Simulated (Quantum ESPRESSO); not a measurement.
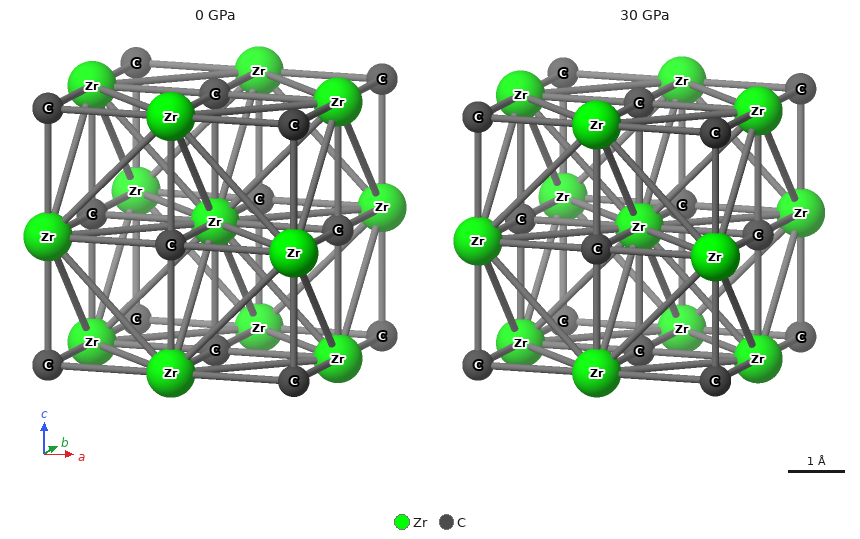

Solid ZrC (set up in Fm-3m), relaxed (cell and atoms) at several target pressures. The picture shows the first and the last member. A ball-and-stick model of the conventional cell (4 times the calculation's cell), seen slightly off an axis. Lengths and directions refer to the drawn axes.

Computed with Quantum ESPRESSO 7.5: PBEsol, GBRV 1.5 PBEsol. Settings: plane-wave cutoff 707.5 eV; k-point mesh 10 × 10 × 10; occupations fermi-dirac; smearing width 0.05 eV; no spin polarisation.

| pressure (GPa) | volume (Å³/atom) | a (Å) |
| --- | --- | --- |
| 0 | 12.719 | 4.668 |
| 2 | 12.613 | 4.656 |
| 5 | ? | ? |
| 10 | 12.230 | 4.608 |
| 20 | 11.819 | 4.556 |
| 30 | 11.466 | 4.510 |

**One row is withheld. What does the calculation give there?**

Murnaghan's form V = V₀(1 + B′P/B₀)^(−1/B′), with V₀ = 12.719 Å³ from the row at zero pressure, fits the other rows with B₀ = 237 GPa and B′ = 3.74 (largest miss 0.001 Å³). At 5 GPa it gives 12.719 × (1 + 3.74 × 5/237)^(−1/3.74) = 12.463 Å³ per atom. The calculation gives 12.462 Å³/atom (a = 4.637 Å). The estimate is 0.001 Å³/atom too high. From the first member to the last: Zr–Zr 3.301 → 3.189 Å, C–Zr 2.334 → 2.255 Å.

The whole series:

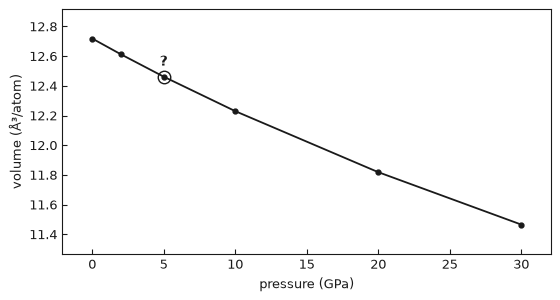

Whether another phase lies lower wasn't checked.

Timing: 6 timed runs behind this (PBEsol cell relaxation; inputs of 2 atoms) took 34 to 42 s of wall time each (median 36 s), on 2 MPI ranks of Arm Neoverse V1. Launch command: `OMP_NUM_THREADS=1 mpirun -n 2 pw.x -nk 2 -in pw.in > pw.out`. The hosts were shared, so the times are rough.
